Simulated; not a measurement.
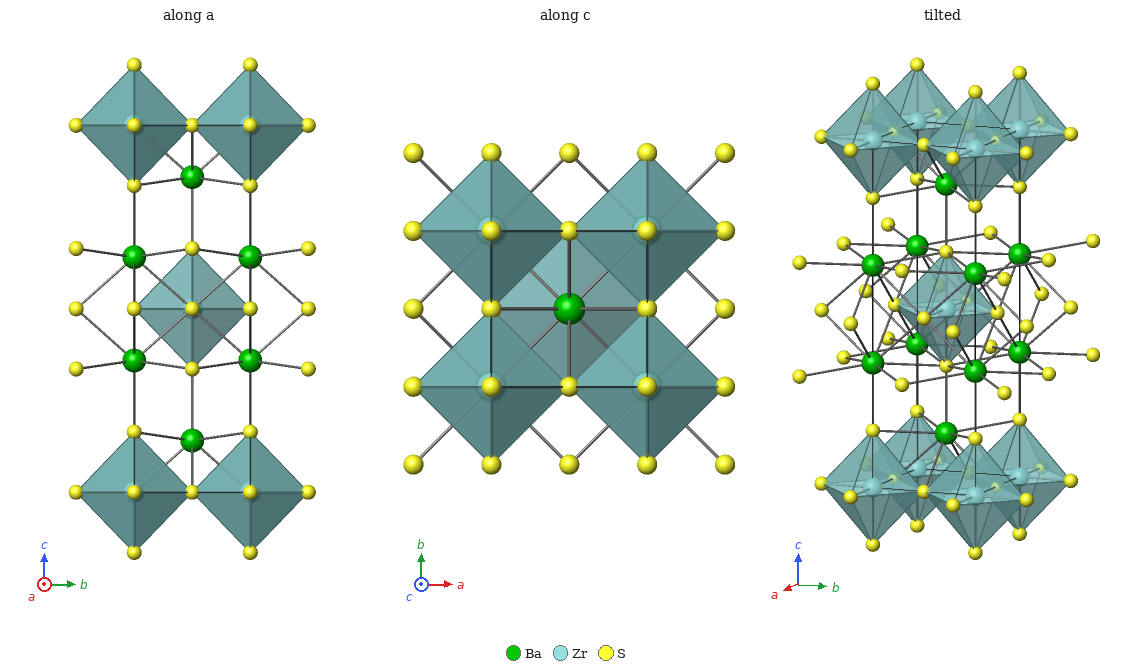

Polyhedral representation of a periodic structure, projected along the a axis, along the c axis and slightly off an axis. The edges of the conventional unit cell are marked. Some neighbours outside the box are added. Cell: a = 4.926 Å, b = 4.926 Å, c = 15.574 Å, α = 90.00°, β = 90.00°, γ = 90.00°.

- The solid is Ba₂ZrS₄.
- Its lattice is body-centred tetragonal, its space group I4/mmm (No. 139).
- Type of structure: K₂NiF₄ type.
- Content of the cell: 4 Ba, 2 Zr, 8 S (Z = 2).
- The polyhedra are ZrS6 octahedra; they share corners.
- Ba is surrounded by nine S at about 3.0 to 3.5 Å. The coordination shell of Zr holds six S in an octahedral arrangement at about 2.5 to 2.6 Å. S takes two kinds of site: 4c with four Ba and two Zr in a distorted octahedral arrangement (about 3.3 Å to Ba, 2.5 Å to Zr); 4e with five Ba and one Zr in a distorted octahedral arrangement (about 3.0 to 3.5 Å to Ba, 2.6 Å to Zr).
- With all bonds counted the structure is a three-dimensional framework. Leaving out the bonds to Ba, what remains is ZrS4 layers parallel to (001).

Its origin is a structure listed in the Materials Project. Atoms and cell were optimised with DFT, PBEsol, plane waves, PAW.

The PBEsol relaxation behind this (7 atoms in its input) took 21 s of wall time on 2 threads of AMD EPYC 7R13 (Zen 3), with a peak memory of 0.81 GiB. Command: `dft run input.yaml --threads 2 --pin off --max-ram 20275MiB --backend cpu --events-out ev --progress --plain --runs-dir out`. The host was shared, so the time is rough. The program was a development build.
